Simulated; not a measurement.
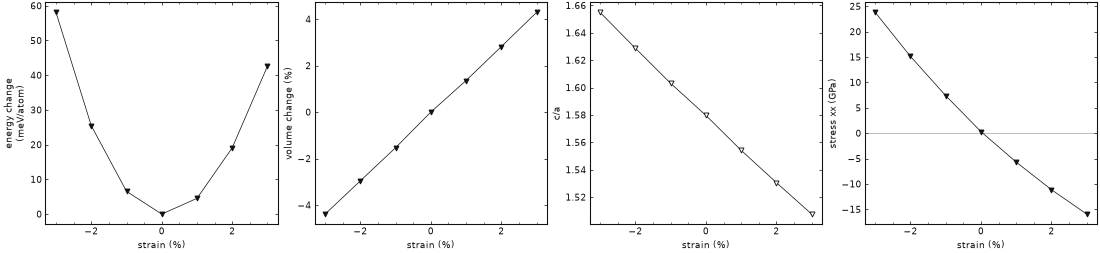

Caption: Energy change, volume change, c/a and stress xx against strain for Ru, space group P6_3/mmc (No. 194).

The stress yy equals the stress xx.

The energy rises on both sides of the starting structure, which is therefore the lowest of these points. The energy change is 58.08 meV/atom at strain −3 % and 42.64 meV/atom at 3 %; the lowest computed point is at strain 0 % (0.00 meV/atom). The volume change rises from −4.39 % at strain −3 % to 4.29 % at 3 %. The c/a falls from 1.6549 at strain −3 % to 1.5076 at 3 %. The stress xx falls from 23.78 GPa at strain −3 % to −15.94 GPa at 3 %, and changes sign near 0 %.

How it was computed, with an electronic-structure code: energy, stress and cell of a relaxed crystal along a series of strains, atoms and what the cell freedom names relaxed within the symmetry; stress is positive in compression; plane waves with PAW datasets, Γ-centred k mesh; energies extrapolated to zero smearing. Level: PBE, no spin polarisation.

| setting | value |
| --- | --- |
| wave cutoff | 420 eV |
| k mesh | 24×24×12 |
| occupations | Gaussian |
| smearing width | 0.1 eV |
| strain kind | biaxial in the ab plane |
| cell freedom | length and tilt of c free |

Cell as given: a = 2.720 Å, b = 2.720 Å, c = 4.297 Å, α = 90.00°, β = 90.00°, γ = 120.00°; 2 atoms.

Keep in mind: given cell holds a small stress on this mesh.

Wall times with 2 atoms in the input: PBE single point, 8 s; PBE cell relaxation (6 runs), 39 to 44 s each. They ran on one thread of Arm Neoverse V2. Launch command: `dft run input.yaml --threads 1 --pin off --max-ram 2560MiB --backend cpu --events-out ev --progress --plain --runs-dir out`. Each time covers all that its run computed. The hosts were shared, so the times are rough. The program was a development build.
